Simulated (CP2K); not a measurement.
**A series of single points on CaO2**

System: CaO2 (I4/mmm, 3 atoms in the cell).
Method: Kohn-Sham DFT of a periodic cell, PBE, GTH-PBE with UZH-TZVP basis, no spin polarisation (CP2K 2026.2).

The 6 runs differ only in the geometry, by an even scaling of the cell at fixed fractional positions. The structure derives from a Materials Project entry.

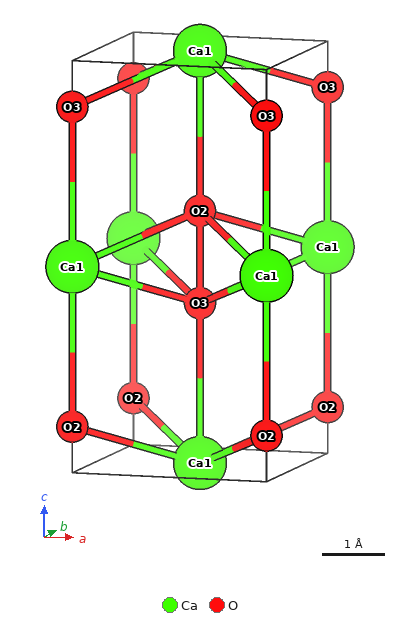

Figure 1. The structure of run 4 (ball-and-stick view of the cell 2 times as large as that of the calculation, set on its symmetry axes, seen slightly off an axis; atoms are numbered from 1 in the order of the input).

## Input of run 4
```
&GLOBAL
  PROJECT cao2_eos
  RUN_TYPE ENERGY_FORCE
  PRINT_LEVEL LOW
&END GLOBAL
&FORCE_EVAL
  METHOD QS
  STRESS_TENSOR ANALYTICAL
  &DFT
    BASIS_SET_FILE_NAME BASIS_MOLOPT_UZH
    POTENTIAL_FILE_NAME POTENTIAL_UZH
    WFN_RESTART_FILE_NAME previous-RESTART.kp
    &MGRID
      CUTOFF 600
      REL_CUTOFF 60
      NGRIDS 5
    &END MGRID
    &QS
      METHOD GPW
      EPS_DEFAULT 1.0E-10
    &END QS
    &KPOINTS
      SCHEME MONKHORST-PACK 11 11 11
      GAMMA_CENTERED T
      SYMMETRY T
      SYMMETRY_BACKEND SPGLIB
    &END KPOINTS
    &SCF
      SCF_GUESS RESTART
      EPS_SCF 1.0E-6
      MAX_SCF 100
      ADDED_MOS 12
      CHOLESKY OFF
      EPS_EIGVAL 1.0E-7
      &DIAGONALIZATION ON
        ALGORITHM STANDARD
      &END DIAGONALIZATION
      &MIXING ON
        METHOD BROYDEN_MIXING
        ALPHA 0.4
        BETA 1.5
        NBUFFER 8
      &END MIXING
      &SMEAR ON
        METHOD FERMI_DIRAC
        ELECTRONIC_TEMPERATURE 580.23
      &END SMEAR
    &END SCF
    &XC
      &XC_FUNCTIONAL
        &GGA_X_PBE
        &END GGA_X_PBE
        &GGA_C_PBE
        &END GGA_C_PBE
      &END XC_FUNCTIONAL
    &END XC
    &PRINT
      &KPOINTS ON
      &END KPOINTS
      &MULLIKEN ON
      &END MULLIKEN
      &MO ON
        ENERGIES T
        OCCUPATION_NUMBERS T
        &EACH
          QS_SCF 0
        &END EACH
        ADD_LAST NUMERIC
      &END MO
    &END PRINT
  &END DFT
  &SUBSYS
    &CELL
      ABC 4.1078677227 4.1078677227 4.1078677227
      ALPHA_BETA_GAMMA 132.6049990754 132.6049990761 69.2751587211
      PERIODIC XYZ
    &END CELL
    &COORD
      SCALED
      Ca  0.5000000000 0.5000000000 0.0000000000
      O   0.1120490200 0.1120490200 0.0000000000
      O   0.8879509800 0.8879509800 0.0000000000
    &END COORD
    &KIND Ca
      BASIS_SET TZVP-MOLOPT-PBE-GTH-q10
      POTENTIAL GTH-PBE-q10
    &END KIND
    &KIND O
      BASIS_SET TZVP-MOLOPT-PBE-GTH-q6
      POTENTIAL GTH-PBE-q6
    &END KIND
    &PRINT
      &ATOMIC_COORDINATES ON
      &END ATOMIC_COORDINATES
      &CELL ON
      &END CELL
    &END PRINT
  &END SUBSYS
  &PRINT
    &FORCES ON
    &END FORCES
    &STRESS_TENSOR ON
    &END STRESS_TENSOR
  &END PRINT
&END FORCE_EVAL
```

Command:
```bash
OMP_NUM_THREADS=1 cp2k.psmp -i cao2_eos.inp -o cao2_eos.out
```

Lattice vectors (Å) and fractional positions of run 4:
```
   4.107868    0.000000    0.000000
   1.453694    3.842050    0.000000
  -2.780781   -1.921025    2.334844
Ca  0.500000  0.500000  0.000000
O   0.112049  0.112049  0.000000
O   0.887951  0.887951  0.000000
```

Run 2 has the same physical settings and fractional positions; its lattice vectors (Å) are:
```
   4.025688    0.000000    0.000000
   1.424612    3.765189    0.000000
  -2.725150   -1.882594    2.288135
```

## Results, with one run withheld

| run | volume per atom (Å³) | free energy per atom, from the lowest run given (meV) | pressure (GPa) | gap on the mesh (eV) |
| --- | --- | --- | --- | --- |
| 1 | 11.320 | 42.66 | 12.42 | 3.14 |
| 2 | 11.561 | ? | ? | ? |
| 3 | 11.802 | 14.25 | 6.68 | 3.02 |
| 4 | 12.283 | 1.47 | 2.00 | 2.83 |
| 5 | 12.524 | 0.00 | −0.01 | 2.74 |
| 6 | 12.765 | 1.40 | −1.82 | 2.66 |

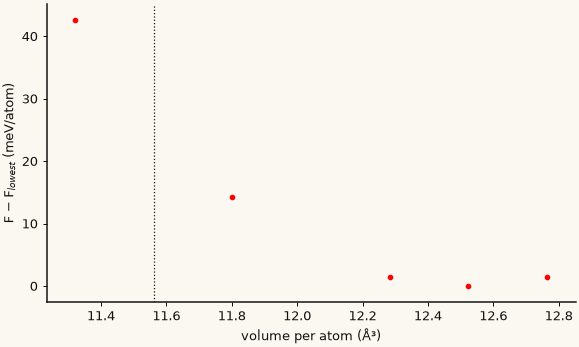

Figure 2. Free energy per atom of the runs given; the dotted line marks run 2.

Fit the runs given and predict run 2.

A cubic polynomial in V^(−2/3) (the Birch–Murnaghan form), fitted to the 5 runs given, misses them by under 0.01 meV per atom. With x = V^(−2/3) − 0.18952 Å⁻², it reads F = 4.24 + 2080.1 x + 2.5568e+05 x² + 1.5631e+05 x³ (meV per atom). At run 2 it gives 26.30 meV per atom, and the run itself gives 26.30. The slope of the fit gives a pressure −dF/dV of 9.39 GPa there, and the run prints 9.40 GPa. The fit has its minimum at 12.523 Å³ per atom, where V d²F/dV² gives 99.2 GPa. Cell shape and fractional positions are held, so this is the stiffness under even scaling; the relaxed bulk modulus wasn't computed. The gap on the mesh goes, without turning, from 3.14 eV in run 1 to 2.66 eV in run 6; run 2 has 3.12 eV. These are gaps of this functional on this mesh, which can miss the band edges; they aren't the measured gap.

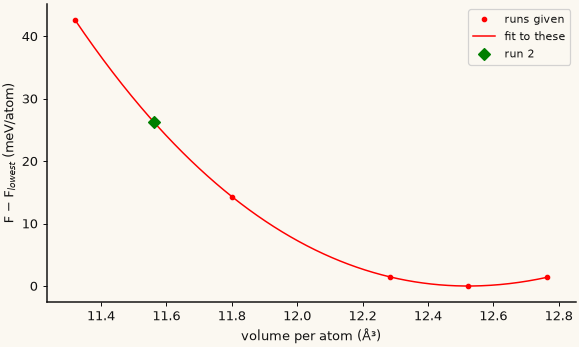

Figure 3. The fit and the withheld run.

## Some lines of the output (run 2)
```
[...]
 MO| Band gap:            0.128360 a.u.          3.492866 eV
 MO| Band gap:            0.145195 a.u.          3.950955 eV
 MO| Band gap:            0.162905 a.u.          4.432884 eV
 MO| Band gap:            0.176619 a.u.          4.806048 eV
 MO| Band gap:            0.184809 a.u.          5.028904 eV
 MO| Band gap:            0.118035 a.u.          3.211893 eV
 MO| Band gap:            0.132241 a.u.          3.598456 eV
 MO| Band gap:            0.150276 a.u.          4.089209 eV
 MO| Band gap:            0.166330 a.u.          4.526059 eV
 MO| Band gap:            0.177627 a.u.          4.833470 eV
 MO| Band gap:            0.181878 a.u.          4.949158 eV
 MO| Band gap:            0.122567 a.u.          3.335214 eV
 MO| Band gap:            0.135157 a.u.          3.677797 eV
 MO| Band gap:            0.152625 a.u.          4.153129 eV
```

Cost: 6 timed runs behind this (PBE single point; inputs of 3 atoms) needed 52 to 68 s of wall time each (median 60 s), on one thread of Arm Neoverse V2. The hosts were shared with other jobs, which can slow a run.
